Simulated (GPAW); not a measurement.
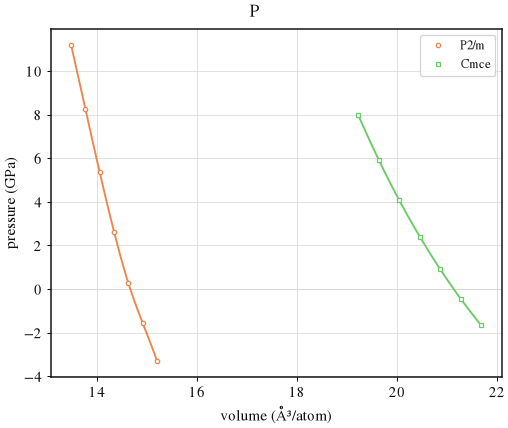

Calculation (GPAW 26.7.0): PAW DFT in plane waves, on a grid or in atomic orbitals, no spin polarisation; energies at scaled volumes of the given cell, shape and fractions fixed, counted from the fit's minimum, third-order Birch-Murnaghan fit. Level: PBE.

| setting | value |
| --- | --- |
| occupations | Fermi–Dirac |
| smearing width | 0.05 eV |
| wave cutoff | 600 eV |

**Figure.** Pressure against volume, with one curve for each structure, for P.

Settings that differ: P2/m: k mesh 11×11×6, potentials GPAW-PAW-data-sets-(gpaw-data-1.2.1); Cmce: k mesh 5×5×4, potentials PAW-data-sets-made-by gpaw-setup-for-the-functional.

The fitted equilibrium volumes, smallest first, are P2/m 14.690, Cmce 21.144 Å³/atom. The fitted bulk moduli, smallest first, are Cmce 68.6, P2/m 106.7 GPa. For P2/m, the pressure falls from 11.21 GPa at volume 13.48 Å³/atom to −3.31 GPa at 15.21 Å³/atom, and changes sign near 14.67 Å³/atom. For Cmce, the pressure falls from 7.96 GPa at volume 19.23 Å³/atom to −1.67 GPa at 21.69 Å³/atom, and changes sign near 21.14 Å³/atom.

Keep in mind: coarse k mesh (Cmce); the atomic fractions, and in a volume scan the shape, are frozen while scaling, which makes layered, chain and framework solids too stiff.

Cost: of two timed runs behind this (PBE equation of state; inputs of 2 to 4 atoms), the shorter took 2.9 min of wall time and the longer 5.7 min, on one thread of Arm Neoverse V1 or Arm Neoverse V2. The hosts were shared, so the times are rough.
